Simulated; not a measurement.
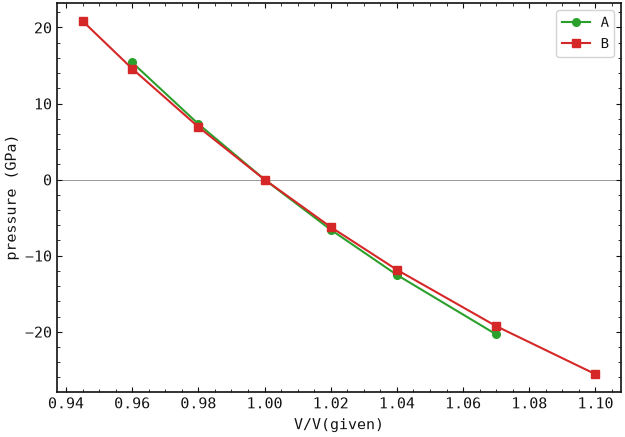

The plot gives the computed pressure against V/V(given), with one curve for each functional, for BW₂ (space group I4/mcm). The labels are replaced by letters. In alphabetical order the cases are: PBE; r2SCAN.

Calculation: plane-wave density functional theory, PAW datasets, Gaussian smearing 0.05 eV: equation of state, the given cell scaled in volume with shape and atoms relaxed at each volume; third-order Birch-Murnaghan fit. All runs: no spin polarisation.

| setting | value |
| --- | --- |
| PAW set | soft_2 |
| k mesh | 8×8×8 |
| symmetry use | detected |

### Which letter stands for which functional?

A: r2SCAN; B: PBE.

Timing: 14 of the runs behind this (inputs of 6 atoms) took 9.6 to 39 s of wall time each (median 16 s), on 4 threads of Arm Neoverse V2. The hosts were shared, so the times are rough. The program was a development build.
